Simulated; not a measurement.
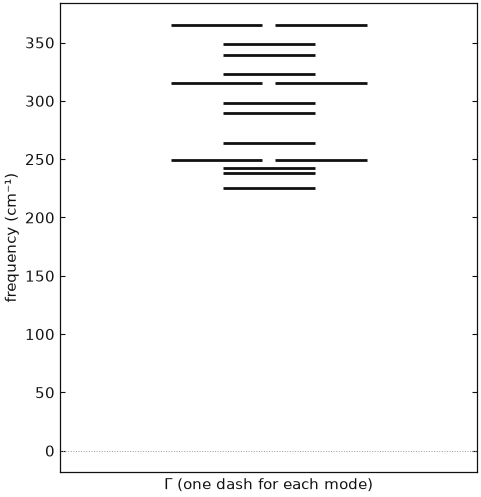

Method: harmonic phonon frequencies at the zone centre with atoms at rest in the given cell, without the long-range term of polar modes, the three translations left out, imaginary frequencies are negative; plane waves with PAW datasets, Γ-centred k mesh. Level: PBEsol, no spin polarisation.

- wave cutoff: 420 eV
- k mesh: 10×10×10
- occupations: Fermi–Dirac
- smearing width: 0.15 eV
- pressure: 2 GPa
- phonon method: linear response

Starting cell:
```xyz
6
Lattice="1.9427 -5.9980 0.0000 1.9427 5.9980 0.0000 0.0000 0.0000 3.9449" Properties=species:S:1:pos:R:3 pbc="T T T"
Ti    1.9427   -1.8764    0.0000
Ti    1.9427    1.8764    0.0000
Al    0.0000    0.0000    0.0000
Al    1.9427   -3.9268    1.9724
Al    1.9427    3.9268    1.9724
Al    1.9427    0.0000    1.9724
```

**Figure.** Zone-centre optical phonon frequencies (the three acoustic modes are left out) for TiAl₂, space group Cmmm (No. 65).

No frequency is imaginary, so the structure is stable to these displacements (zone-boundary modes weren't tested here). The highest mode lies at 366.0 cm⁻¹.

Keep in mind: metal sensitive to the k mesh.

Cost: the PBEsol phonon run behind this took 2.7 min (wall time) on 2 threads of Intel Xeon 6975P-C (Granite Rapids), with a peak memory of 1.8 GiB. Launch command: `dft run input.yaml --threads 2 --pin off --max-ram 6144MiB --backend cpu --events-out ev --progress --plain --runs-dir out`. The host was shared, and the program was a development build.
